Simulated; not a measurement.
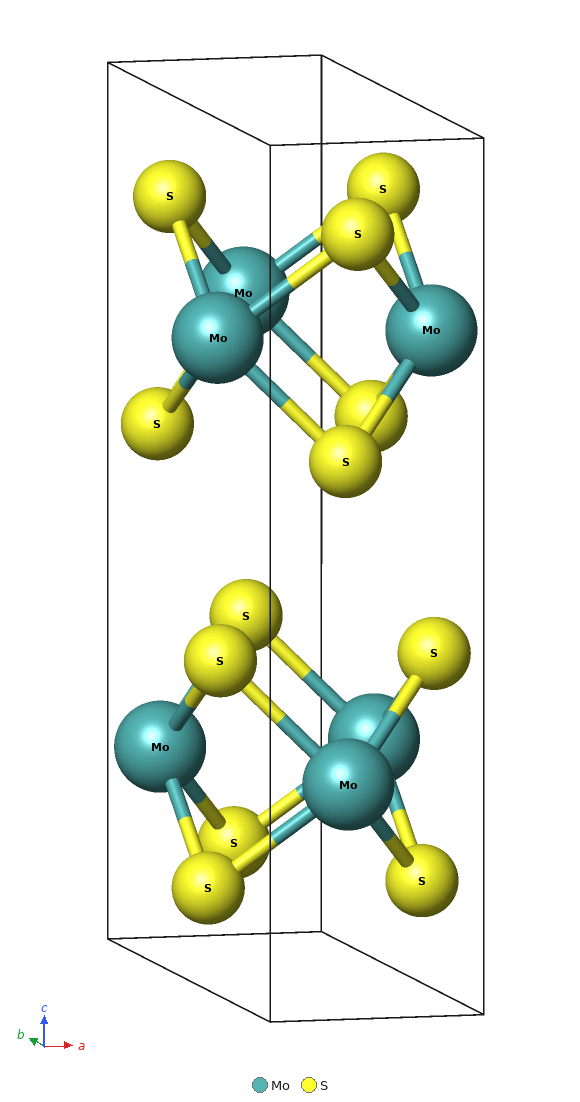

Structure drawing (ball-and-stick), viewed slightly off an axis. The conventional unit cell is drawn as a box.

Cell: a = 3.15 Å, b = 5.45 Å, c = 12.12 Å, α = 90.00°, β = 93.43°, γ = 90.00°.

Bonds shown: Mo–S up to 3.02 Å (cut-off distances).

Question: What composition does the cell have?

Answer: MoS$_{2}$. The cell holds 4 Mo, 8 S, counting shared atoms by their share.

Question: Give the crystal system and centring.

Answer: Base-centred monoclinic.

Question: Which of the 230 space groups is it?

Answer: C2/c (No. 15), with Mo on 4e and S on 8f.

Question: How far does the bonding extend?

Answer: The contacts within bonding distance build MoS2 layers parallel to (001).

Starting structure: a structure listed in the Materials Project. Later steps of the study changed the cell or its atoms. The atoms were relaxed in a fixed cell with DFT PBE+D3(BJ), scalar-relativistic, plane waves, PAW.

A run of the PBE+D3(BJ) relaxation behind this (6 atoms in its input) needed 2.2 min (wall time) on one thread of Intel Xeon Platinum 8488C (Sapphire Rapids), with a peak memory of 0.92 GiB. The host was shared with other jobs. The program was a development build.
